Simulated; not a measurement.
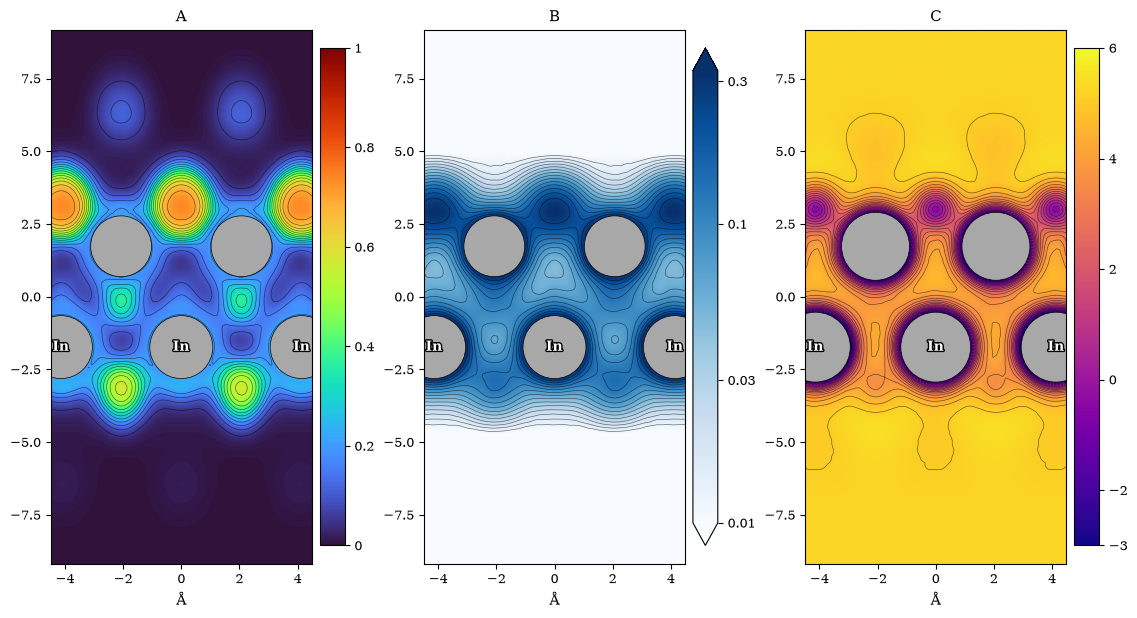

In4Se3 (slab): 3 fields on the (010) plane of the calculation cell, a cut from vacuum to vacuum, with unlabelled colour scales. Grey discs cover the atomic cores.

The calculation used an electronic-structure code, DFT PBE+D3(BJ), scalar-relativistic, plane waves, PAW.

> The panels show electron localisation function, electrostatic potential energy of an electron and valence pseudo-density in some order. Assign them.

Panel A: electron localisation function. Panel B: valence pseudo-density. Panel C: electrostatic potential energy of an electron (low next to the atoms, rising into the space between them).

The PBE+D3(BJ) relaxation behind this (14 atoms in its input) took 36 min of wall time on 2 threads of Intel Xeon at 2.7 GHz, with a peak memory of 2.4 GiB. The host was shared, so the time is rough. The program was a development build.
